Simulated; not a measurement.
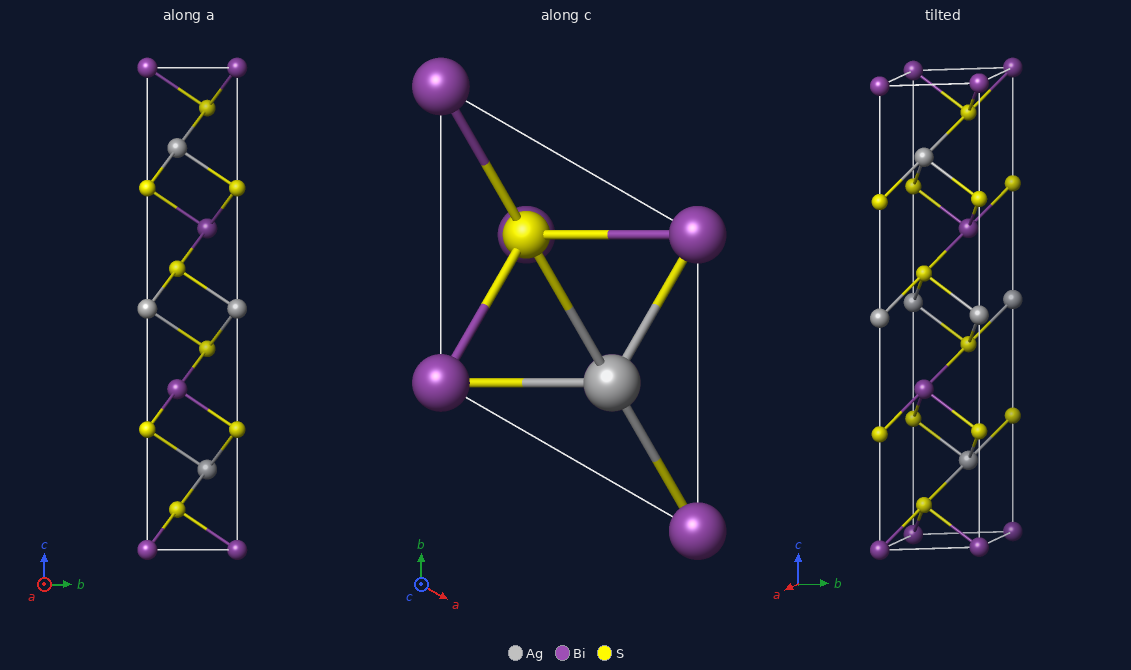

Crystal structure, ball-and-stick style, seen along the a axis, along the c axis and slightly off an axis. The box is the conventional unit cell; atoms on or close to its faces, edges and corners are drawn wherever they repeat.

Bond cut-offs: Ag–S up to 3.25 Å, Bi–S up to 3.29 Å (cut-off distances).

Q: What is the formula unit?

A: AgBiS₂. The cell holds 3 Ag, 3 Bi, 6 S, counting shared atoms by their share.

Q: Give the crystal system and centring.

A: Rhombohedral (trigonal R) lattice; the crystal system is trigonal.

Q: Determine the space group.

A: R-3m (No. 166), with Ag on 3b, Bi on 3a and S on 6c.

Q: Which known structure type is this?

A: Α-NaFeO₂ type.

Q: How far does the bonding extend?

A: The bonds build a three-dimensional framework.

The initial geometry was a structure listed in the Materials Project. The cell was then strained or its atoms displaced on purpose. The program was used for an electronic-structure calculation on it.

Time and hardware: the PBE single point behind this (4 atoms in its input) took 34 s on one thread (processor not recorded). The command was `dft run input.yaml --threads 1 --pin off --max-ram 1331MiB --backend cpu --events-out ev --progress --plain --runs-dir out`. The program was a development build.
